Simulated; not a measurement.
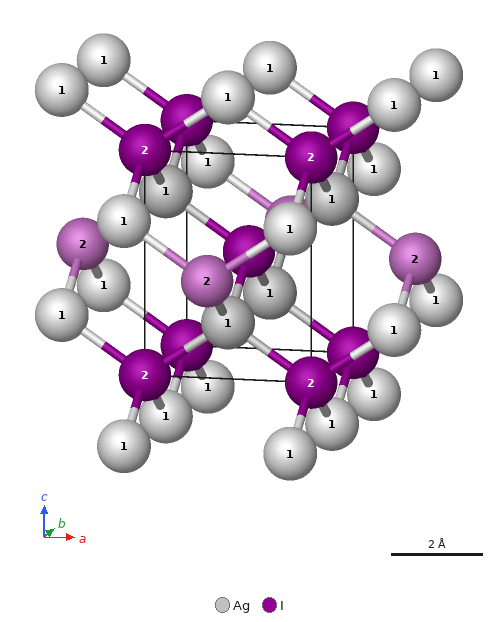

Figure 1. The input geometry (ball-and-stick view of the cell 2 times as large as that of the calculation, set on its symmetry axes, seen slightly off an axis; neighbours outside the cell are drawn fainter; atoms are numbered from 1 in the order of the input).

**Geometry relaxation, with input and output: AgI (part 1 of 2)**

AgI (I-4m2, 2 atoms in the cell), computed with DFT, PBEsol, PAW with the program's default frozen-core files, scalar-relativistic, no spin polarisation.

The structure derives from a Materials Project entry. Its volume is 0.50 times that of the source entry. It belongs to a series of runs on one base structure; here: shape and atoms relaxed at 0.5 of the volume. Figures and captions count atoms from 1; the log counts them from 0 in places.

**Input file**
```yaml
crystal:
  lattice:
    - [-1.9005794055, 1.9005794055, 2.5356930105]
    - [1.9005794055, -1.9005794055, 2.5356930105]
    - [1.9005794055, 1.9005794055, -2.5356930105]
  atoms:
    - { symbol: Ag, position: [0.25, 0.75, 0.5] }
    - { symbol: I, position: [0.0, 0.0, 0.0] }
kpoints:
  mp_grid: { grid: [8, 8, 8] }
scf:
  occupations: { method: fermi_dirac, width: 0.03 }
hamiltonian:
  xc: pbesol
  pseudopotentials: { kind: paw }
output:
  forces: true
  stress: true
relax:
  f_tol: 0.01
  max_steps: 30
  cell: { stress_tol: 0.55, fix: [volume] }
```

Launched with:
```bash
dft run input.yaml --threads 1 --pin off --max-ram 2048MiB --backend cpu --events-out ev --progress --plain --runs-dir out
```

**Output**
```
Engine: dft, aarch64-unknown-linux-gnu
Pseudopotentials: kind: paw
Pseudopotential: Ag, paw, valence charge 19, recommended cutoff 420 eV (normal), Ag.paw
Pseudopotential: I, paw, valence charge 17, recommended cutoff 420 eV (normal), I.paw
Functional definition: PBEsol
  exchange = pbesol_x
  correlation = pbesol_c
Crystal: 2 atoms, lattice volume = 36.638 Å³
Basis set: ecut = 420 eV, 717 PW (Γ), exchange–correlation on 50×50×50 points (8 copies of the dense FFT grid, shifted against one another)
Bands: 22, of which v1, the nominal top of the filled ones, is band 18 counted from 1 (17 counted from 0)
Symmetry: 8 space group operations
Space group: I-4m2 (ITA 119), of the structure as read, at distance tolerance 3.3e-5 Å
k-points: 59 of 512 (time reversal used)
Non-local potential: Ag, projectors of the file, l = 0: 3, l = 1: 2, l = 2: 2, l = 3: 1
Non-local potential: I, projectors of the file, l = 0: 2, l = 1: 2, l = 2: 2, l = 3: 2
PAW form: soft (Blöchl's): semilocal exchange-correlation on the pseudo side does not see the compensation charge
PAW frozen core: Ag, regenerated for the run's functional, and the local potential with it (the file was generated under x = pbe(κ = 0.804, μ = 0.2195149727645171), c = pbe(β = 0.06672455060314922))
PAW frozen core: I, regenerated for the run's functional, and the local potential with it (the file was generated under x = pbe(κ = 0.804, μ = 0.2195149727645171), c = pbe(β = 0.06672455060314922))
PAW one-centre angular grid: Ag, 590 points (default); XC on 64 Gauss nodes
PAW one-centre angular grid: I, 590 points (default); XC on 64 Gauss nodes
Initial density: superposition of atomic densities (neutral atoms: chi_scale 0, normalization atom), corrected by the library's trained network
Initial wavefunctions: pseudopotential atomic-orbital guess
Functional: x = pbesol(κ = 0.804, μ = 0.12345679012345678), c = pbesol(β = 0.046)
SCF iter   1: F=—  HF=-14949.670417 eV  |F-HF|=—  |Δ(HF+E_count)|=         —  Δρ=1.05e-2  dr2=3.46e-2  ethr=1.77e-3  ⟨swp⟩=6.8  Hψ=6724  notcnv=0
preconditioner: auto → none  [insulator: Δε(μ)=0.970 eV  Ē_g=13.391 eV  σ=0.030 eV  W_gap=1.00  n_scr=14 (ndim 8)  ℏωp=26.0 eV  f_vac=0.019  D(μ)=0.00/eV (n_scr^D=0)  ε∞_Penn≈4.8]
SCF iter   2: F=—  HF=-14949.662842 eV  |F-HF|=—  |Δ(HF+E_count)|=   7.58e-3  Δρ=4.94e-3  dr2=7.92e-3  ethr=9.61e-5  ⟨swp⟩=2.9  Hψ=3137  notcnv=0
SCF iter   3: F=—  HF=-14949.660426 eV  |F-HF|=—  |Δ(HF+E_count)|=   2.42e-3  Δρ=1.48e-3  dr2=4.67e-4  ethr=2.20e-5  ⟨swp⟩=2.0  Hψ=2001  notcnv=0
SCF iter   4: F=—  HF=-14949.660410 eV  |F-HF|=—  |Δ(HF+E_count)|=   1.62e-5  Δρ=1.92e-4  dr2=6.50e-6  ethr=1.30e-6  ⟨swp⟩=2.6  Hψ=1764  notcnv=0
SCF iter   5: F=—  HF=-14949.660401 eV  |F-HF|=—  |Δ(HF+E_count)|=   8.68e-6  Δρ=3.89e-5  dr2=2.44e-7  ethr=1.81e-8  ⟨swp⟩=2.1  Hψ=1882  notcnv=0
SCF iter   6: F=-14949.660401 eV  HF=-14949.660401 eV  |F-HF|=4.82e-10  |Δ(HF+E_count)|=   3.88e-7  Δρ=2.99e-6  dr2=1.48e-9  ethr=2.78e-10  ⟨swp⟩=4.3  Hψ=4732  notcnv=0
SCF 1 converged in 6 iterations: F = -14949.660401 eV  dr2 = 1.48e-9
  greatest PAW one-centre occupation: 1.001 electrons in one spin orbital (limit 2), on the Ag atom at site 0 (counted from 0), in its partial waves of l = 0
relax step   1: F+E_penalty+E_count = -14949.66040147 eV  Δ(F+E_penalty+E_count) = +0.000e0 eV  max|allowed force component| = 6.939e-18 eV/Å  Δτ_max = 0.0000 Å  P = +102.918 GPa  Ω = 36.638 Å³  fix = [volume]  reactions: volume +102.918 GPa  (6 SCF iters, dr2 threshold 1.00e-7 eV, accepted)
Basis set: ecut = 420 eV, 701 PW (Γ), exchange–correlation on 50×50×50 points (8 copies of the dense FFT grid, shifted against one another)
Initial density: handed on by an earlier stage of this run
Initial wavefunctions: those handed on with the density
iter 1 solved again at ethr=3.58e-6 eV; its pass at ethr=3.10e-3 eV (dr2=1.29e-3 eV) is discarded
SCF iter   1: F=—  HF=-14949.813898 eV  |F-HF|=—  |Δ(HF+E_count)|=         —  Δρ=2.52e-3  dr2=1.15e-3  ethr=3.58e-6  ⟨swp⟩=2.6  Hψ=9231  notcnv=0
preconditioner: auto → none  [insulator: Δε(μ)=0.647 eV  Ē_g=13.412 eV  σ=0.030 eV  W_gap=1.00  n_scr=14 (ndim 8)  ℏωp=26.0 eV  f_vac=0.020  D(μ)=0.00/eV (n_scr^D=0)  ε∞_Penn≈4.8]
SCF iter   2: F=—  HF=-14949.813918 eV  |F-HF|=—  |Δ(HF+E_count)|=   1.96e-5  Δρ=1.23e-3  dr2=2.36e-4  ethr=3.20e-6  ⟨swp⟩=1.2  Hψ=1309  notcnv=0
SCF iter   3: F=—  HF=-14949.813989 eV  |F-HF|=—  |Δ(HF+E_count)|=   7.11e-5  Δρ=4.39e-4  dr2=6.41e-5  ethr=6.55e-7  ⟨swp⟩=2.0  Hψ=1772  notcnv=0
SCF iter   4: F=—  HF=-14949.813963 eV  |F-HF|=—  |Δ(HF+E_count)|=   2.59e-5  Δρ=1.07e-4  dr2=2.68e-6  ethr=1.78e-7  ⟨swp⟩=2.0  Hψ=1839  notcnv=0
SCF iter   5: F=-14949.813963 eV  HF=-14949.813963 eV  |F-HF|=7.68e-9  |Δ(HF+E_count)|=   2.53e-7  Δρ=1.56e-5  dr2=3.73e-8  ethr=5.56e-10  ⟨swp⟩=3.3  Hψ=5497  notcnv=0
SCF 2 converged in 5 iterations: F = -14949.813963 eV  dr2 = 3.73e-8
[... from here on the iterations of each SCF are left out, up to the last one ...]
relax step   2: F+E_penalty+E_count = -14949.81396267 eV  Δ(F+E_penalty+E_count) = -1.536e-1 eV  max|allowed force component| = 2.776e-17 eV/Å  Δτ_max = 0.0000 Å  P = +100.415 GPa  Ω = 36.638 Å³  energy of the carried Pulay correction = -1.394e-5 eV  fix = [volume]  reactions: volume +100.415 GPa  (5 SCF iters, dr2 threshold 2.00e-7 eV, accepted)
Basis set: ecut = 420 eV, 723 PW (Γ), exchange–correlation on 50×50×50 points (8 copies of the dense FFT grid, shifted against one another)
preconditioner: auto → none  [insulator: Δε(μ)=0.438 eV  Ē_g=13.331 eV  σ=0.030 eV  W_gap=1.00  n_scr=12 (ndim 8)  ℏωp=26.0 eV  f_vac=0.012  D(μ)=0.00/eV (n_scr^D=0)  ε∞_Penn≈4.8]
SCF 3 converged in 5 iterations: F = -14950.080325 eV  dr2 = 6.68e-8
relax step   3: F+E_penalty+E_count = -14950.08032530 eV  Δ(F+E_penalty+E_count) = -2.664e-1 eV  max|allowed force component| = 4.163e-17 eV/Å  Δτ_max = 0.0000 Å  P = +96.123 GPa  Ω = 36.638 Å³  energy of the carried Pulay correction = -2.760e-5 eV  fix = [volume]  reactions: volume +96.123 GPa  (5 SCF iters, dr2 threshold 2.00e-7 eV, accepted)
Basis set: ecut = 420 eV, 691 PW (Γ), exchange–correlation on 50×50×50 points (8 copies of the dense FFT grid, shifted against one another)
preconditioner: auto → none  [insulator: Δε(μ)=0.349 eV  Ē_g=13.224 eV  σ=0.030 eV  W_gap=0.99  n_scr=12 (ndim 8)  ℏωp=26.0 eV  f_vac=0.004  D(μ)=0.00/eV (n_scr^D=0)  ε∞_Penn≈4.9]
SCF 4 converged in 5 iterations: F = -14950.440234 eV  dr2 = 9.60e-8
relax step   4: F+E_penalty+E_count = -14950.44023399 eV  Δ(F+E_penalty+E_count) = -3.599e-1 eV  max|allowed force component| = 1.735e-18 eV/Å  Δτ_max = 0.0000 Å  P = +90.353 GPa  Ω = 36.638 Å³  energy of the carried Pulay correction = -4.101e-5 eV  fix = [volume]  reactions: volume +90.353 GPa  (5 SCF iters, dr2 threshold 2.00e-7 eV, accepted)
Basis set: ecut = 420 eV, 683 PW (Γ), exchange–correlation on 50×50×50 points (8 copies of the dense FFT grid, shifted against one another)
preconditioner: auto → none  [insulator: Δε(μ)=0.212 eV  Ē_g=13.105 eV  σ=0.030 eV  W_gap=0.94  n_scr=12 (ndim 8)  ℏωp=26.0 eV  f_vac=0.000  D(μ)=0.01/eV (n_scr^D=0)  ε∞_Penn≈4.9]
SCF 5 converged in 5 iterations: F = -14950.864900 eV  dr2 = 1.25e-7
relax step   5: F+E_penalty+E_count = -14950.86489971 eV  Δ(F+E_penalty+E_count) = -4.247e-1 eV  max|allowed force component| = 4.163e-17 eV/Å  Δτ_max = 0.0000 Å  P = +83.463 GPa  Ω = 36.638 Å³  energy of the carried Pulay correction = -5.425e-5 eV  fix = [volume]  reactions: volume +83.463 GPa  (5 SCF iters, dr2 threshold 2.00e-7 eV, accepted)
Basis set: ecut = 420 eV, 711 PW (Γ), exchange–correlation on 50×50×50 points (8 copies of the dense FFT grid, shifted against one another)
preconditioner: auto → none  [insulator: Δε(μ)=0.149 eV  Ē_g=12.959 eV  σ=0.030 eV  W_gap=0.63  n_scr=12 (ndim 8)  ℏωp=26.0 eV  f_vac=0.000  D(μ)=0.10/eV (n_scr^D=0)  ε∞_Penn≈5.0]
SCF 6 converged in 6 iterations: F = -14951.320032 eV  dr2 = 1.97e-8
relax step   6: F+E_penalty+E_count = -14951.32003179 eV  Δ(F+E_penalty+E_count) = -4.551e-1 eV  max|allowed force component| = 5.562e-17 eV/Å  Δτ_max = 0.0000 Å  P = +75.674 GPa  Ω = 36.638 Å³  energy of the carried Pulay correction = -6.737e-5 eV  fix = [volume]  reactions: volume +75.674 GPa  (6 SCF iters, dr2 threshold 2.00e-7 eV, accepted)
preconditioner: auto → none  [insulator: Δε(μ)=0.191 eV  Ē_g=12.784 eV  σ=0.030 eV  W_gap=0.75  n_scr=12 (ndim 8)  ℏωp=26.0 eV  f_vac=0.000  D(μ)=0.10/eV (n_scr^D=0)  ε∞_Penn≈5.1]
SCF 7 converged in 6 iterations: F = -14951.765898 eV  dr2 = 3.00e-8
relax step   7: F+E_penalty+E_count = -14951.76589813 eV  Δ(F+E_penalty+E_count) = -4.459e-1 eV  max|allowed force component| = 5.551e-17 eV/Å  Δτ_max = 0.0000 Å  P = +67.043 GPa  Ω = 36.638 Å³  energy of the carried Pulay correction = -8.044e-5 eV  fix = [volume]  reactions: volume +67.043 GPa  (6 SCF iters, dr2 threshold 2.00e-7 eV, accepted)
Basis set: ecut = 420 eV, 709 PW (Γ), exchange–correlation on 50×50×50 points (8 copies of the dense FFT grid, shifted against one another)
preconditioner: auto → none  [insulator: Δε(μ)=0.173 eV  Ē_g=12.581 eV  σ=0.030 eV  W_gap=0.64  n_scr=12 (ndim 8)  ℏωp=26.0 eV  f_vac=0.000  D(μ)=0.46/eV (n_scr^D=0)  ε∞_Penn≈5.3]
SCF 8 converged in 6 iterations: F = -14952.148812 eV  dr2 = 2.77e-8
relax step   8: F+E_penalty+E_count = -14952.14881176 eV  Δ(F+E_penalty+E_count) = -3.829e-1 eV  max|allowed force component| = 6.115e-17 eV/Å  Δτ_max = 0.0000 Å  P = +57.377 GPa  Ω = 36.638 Å³  energy of the carried Pulay correction = -9.352e-5 eV  fix = [volume]  reactions: volume +57.377 GPa  (6 SCF iters, dr2 threshold 2.00e-7 eV, accepted)
preconditioner: auto → none  [insulator: Δε(μ)=0.083 eV  Ē_g=12.358 eV  σ=0.030 eV  W_gap=0.60  n_scr=16 (ndim 8)  ℏωp=26.0 eV  f_vac=0.000  D(μ)=0.38/eV (n_scr^D=0)  ε∞_Penn≈5.4]
SCF 9 converged in 6 iterations: F = -14952.396741 eV  dr2 = 5.55e-9
relax step   9: F+E_penalty+E_count = -14952.39674068 eV  Δ(F+E_penalty+E_count) = -2.479e-1 eV  max|allowed force component| = 4.163e-17 eV/Å  Δτ_max = 0.0000 Å  P = +46.701 GPa  Ω = 36.638 Å³  energy of the carried Pulay correction = -1.067e-4 eV  fix = [volume]  reactions: volume +46.701 GPa  (6 SCF iters, dr2 threshold 2.00e-7 eV, accepted)
preconditioner: auto → none  [insulator: Δε(μ)=0.111 eV  Ē_g=12.243 eV  σ=0.030 eV  W_gap=0.67  n_scr=16 (ndim 8)  ℏωp=26.0 eV  f_vac=0.000  D(μ)=0.32/eV (n_scr^D=0)  ε∞_Penn≈5.5]
SCF 10 converged in 5 iterations: F = -14952.436984 eV  dr2 = 1.36e-7
relax step  10: F+E_penalty+E_count = -14952.43698435 eV  Δ(F+E_penalty+E_count) = -4.024e-2 eV  max|allowed force component| = 3.036e-17 eV/Å  Δτ_max = 0.0000 Å  P = +40.229 GPa  Ω = 36.638 Å³  energy of the carried Pulay correction = -1.138e-4 eV  fix = [volume]  reactions: volume +40.229 GPa  (5 SCF iters, dr2 threshold 2.00e-7 eV, accepted)
Basis set: ecut = 420 eV, 717 PW (Γ), exchange–correlation on 54×54×54 points (8 copies of the dense FFT grid, shifted against one another)
Initial wavefunctions: pseudopotential atomic-orbital guess (no wavefunctions were taken with the density)
preconditioner: auto → none  [insulator: Δε(μ)=0.112 eV  Ē_g=12.232 eV  σ=0.030 eV  W_gap=0.66  n_scr=16 (ndim 8)  ℏωp=26.0 eV  f_vac=0.000  D(μ)=0.32/eV (n_scr^D=0)  ε∞_Penn≈5.5]
SCF 11 converged in 7 iterations: F = -14952.709115 eV  dr2 = 9.71e-11
relax step  11: F+E_penalty+E_count = -14952.70911486 eV  Δ(F+E_penalty+E_count) = -2.721e-1 eV  max|allowed force component| = 3.730e-17 eV/Å  Δτ_max = 0.0000 Å  P = +50.654 GPa  Ω = 36.638 Å³  fix = [volume]  reactions: volume +50.654 GPa  stress off target by 1.02e1 GPa on what of the cell is left free  SCF on the basis re-selected at this cell (its energy is not comparable with the rows above)  (7 SCF iters)
basis re-selected at this cell: Δ(F+E_penalty+E_count) = -2.721e-1 eV, ΔP = +10.424 GPa vs the last step (what re-selecting the basis moved, of the pressure what is left beyond the Pulay correction that the steps carried, after the strain that the cell walked since its last selection, with what the two solves' SCF thresholds leave and, on support functions, any second-order correction that the steps lacked; it is no measure of the basis error at this ecutwfc). The dense FFT grid was sized anew with the basis: this SCF ran on 27×27×27 points, the steps before it on 25×25×25, so part of this shift can come from that change (see relax.cell in the input reference). This SCF's stress stands 1.02e1 GPa from its target on what of the cell is left free (relax.cell.stress_tol is 5.50e-1 GPa) and its largest allowed force component is 3.73e-17 eV/Å (relax.f_tol is 1.00e-2 eV/Å): not within both, so this SCF does not close the relaxation
Basis set: ecut = 420 eV, 705 PW (Γ), exchange–correlation on 54×54×54 points (8 copies of the dense FFT grid, shifted against one another)
preconditioner: auto → none  [insulator: Δε(μ)=0.098 eV  Ē_g=12.068 eV  σ=0.030 eV  W_gap=0.67  n_scr=16 (ndim 8)  ℏωp=26.0 eV  f_vac=0.000  D(μ)=0.57/eV (n_scr^D=0)  ε∞_Penn≈5.7]
SCF 12 converged in 6 iterations: F = -14952.807269 eV  dr2 = 6.53e-9
relax step  12: F+E_penalty+E_count = -14952.80726937 eV  Δ(F+E_penalty+E_count) = -9.815e-2 eV  max|allowed force component| = 3.816e-17 eV/Å  Δτ_max = 0.0000 Å  P = +46.787 GPa  Ω = 36.638 Å³  energy of the carried Pulay correction = -4.398e-5 eV  fix = [volume]  reactions: volume +46.787 GPa  (6 SCF iters, dr2 threshold 2.00e-7 eV, accepted)
Basis set: ecut = 420 eV, 721 PW (Γ), exchange–correlation on 54×54×54 points (8 copies of the dense FFT grid, shifted against one another)
preconditioner: auto → none  [insulator: Δε(μ)=0.084 eV  Ē_g=11.972 eV  σ=0.030 eV  W_gap=0.59  n_scr=16 (ndim 8)  ℏωp=26.0 eV  f_vac=0.000  D(μ)=0.31/eV (n_scr^D=0)  ε∞_Penn≈5.7]
SCF 13 converged in 6 iterations: F = -14952.835676 eV  dr2 = 6.40e-9
relax step  13: F+E_penalty+E_count = -14952.83567573 eV  Δ(F+E_penalty+E_count) = -2.841e-2 eV  max|allowed force component| = 3.903e-17 eV/Å  Δτ_max = 0.0000 Å  P = +44.333 GPa  Ω = 36.638 Å³  energy of the carried Pulay correction = -6.974e-5 eV  fix = [volume]  reactions: volume +44.333 GPa  (6 SCF iters, dr2 threshold 2.00e-7 eV, accepted)
Basis set: ecut = 420 eV, 741 PW (Γ), exchange–correlation on 54×54×54 points (8 copies of the dense FFT grid, shifted against one another)
preconditioner: auto → none  [insulator: Δε(μ)=0.078 eV  Ē_g=11.819 eV  σ=0.030 eV  W_gap=0.50  n_scr=16 (ndim 8)  ℏωp=26.0 eV  f_vac=0.000  D(μ)=0.66/eV (n_scr^D=4)  ε∞_Penn≈5.8]
SCF 14 converged in 6 iterations: F = -14952.741957 eV  dr2 = 2.75e-8
relax step  14: F+E_penalty+E_count = -14952.74195680 eV  Δ(F+E_penalty+E_count) = +9.372e-2 eV  max|allowed force component| = 5.031e-17 eV/Å  Δτ_max = 0.0000 Å  P = +43.142 GPa  Ω = 36.638 Å³  energy of the carried Pulay correction = -1.280e-4 eV  fix = [volume]  (6 SCF iters, dr2 threshold 2.00e-7 eV, rejected (line search))
preconditioner: auto → none  [insulator: Δε(μ)=0.196 eV  Ē_g=11.889 eV  σ=0.030 eV  W_gap=0.93  n_scr=16 (ndim 8)  ℏωp=26.0 eV  f_vac=0.000  D(μ)=0.08/eV (n_scr^D=0)  ε∞_Penn≈5.8]
SCF 15 converged in 7 iterations: F = -14952.844686 eV  dr2 = 5.23e-11
relax step  15: F+E_penalty+E_count = -14952.84468601 eV  Δ(F+E_penalty+E_count) = -9.010e-3 eV  max|allowed force component| = 4.077e-17 eV/Å  Δτ_max = 0.0000 Å  P = +43.638 GPa  Ω = 36.638 Å³  energy of the carried Pulay correction = -8.081e-5 eV  fix = [volume]  reactions: volume +43.638 GPa  (7 SCF iters, accepted)
Basis set: ecut = 420 eV, 737 PW (Γ), exchange–correlation on 54×54×54 points (8 copies of the dense FFT grid, shifted against one another)
preconditioner: auto → none  [insulator: Δε(μ)=0.373 eV  Ē_g=11.885 eV  σ=0.030 eV  W_gap=1.00  n_scr=16 (ndim 8)  ℏωp=26.0 eV  f_vac=0.000  D(μ)=0.00/eV (n_scr^D=0)  ε∞_Penn≈5.8]
SCF 16 converged in 4 iterations: F = -14952.844726 eV  dr2 = 8.12e-8
```

Run time: the run behind this (2 atoms in its input) took 72 s on one thread of Arm Neoverse V1, with a peak memory of 0.36 GiB. The host was shared with other jobs. The program was a development build.
